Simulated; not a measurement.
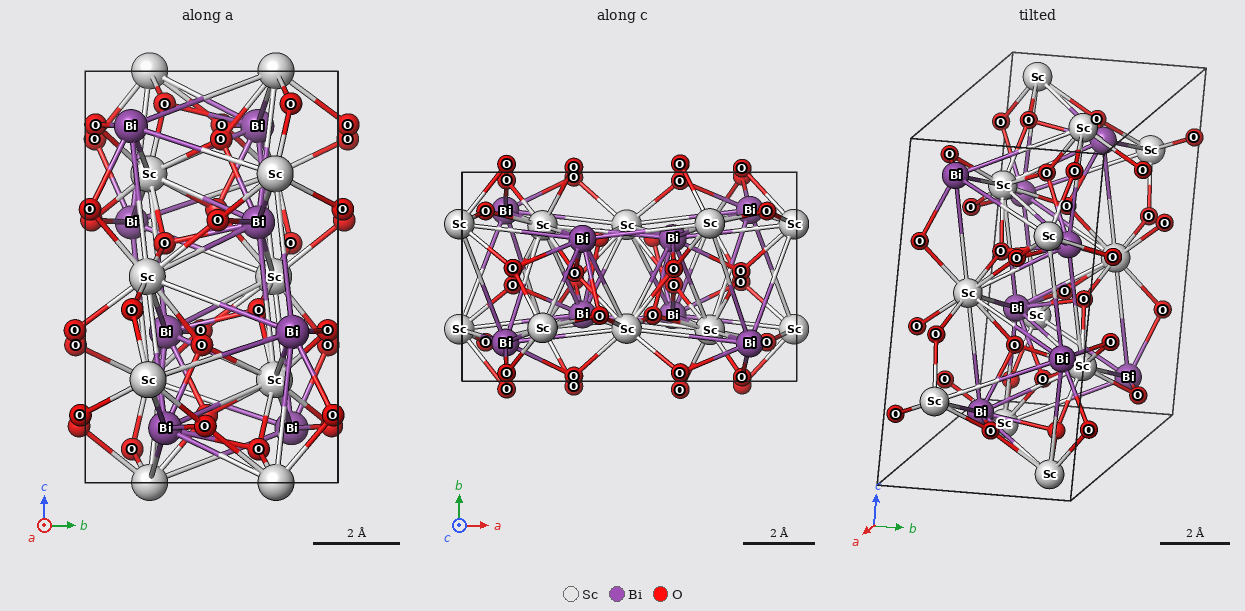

The image is a ball-and-stick drawing of a crystal, viewed along the a axis, along the c axis and slightly off an axis. The conventional unit cell is outlined; an atom on or near a face, edge or corner is repeated at each equivalent position. Cell: a = 9.981 Å, b = 5.894 Å, c = 10.150 Å, α = 90.00°, β = 108.92°, γ = 90.00°.

- The stoichiometry is ScBiO$_{3}$.
- Space group: Cc (No. 9). Lattice: base-centred monoclinic.
- Cell content 8 Sc, 8 Bi, 24 O; Z = 8.

The initial geometry was a structure listed in the Materials Project. Earlier steps of the study may have refined or changed the cell and positions. It went into a calculation with the program.

At this level of theory the cell isn't at rest (stretched, at -4 GPa), so its distances can differ from those at equilibrium, the more so the softer the solid.

The run behind this (20 atoms in its input) took 4.3 min of wall time on one thread of Arm Neoverse V1. The host was shared, so the time is rough. The program was a development build.
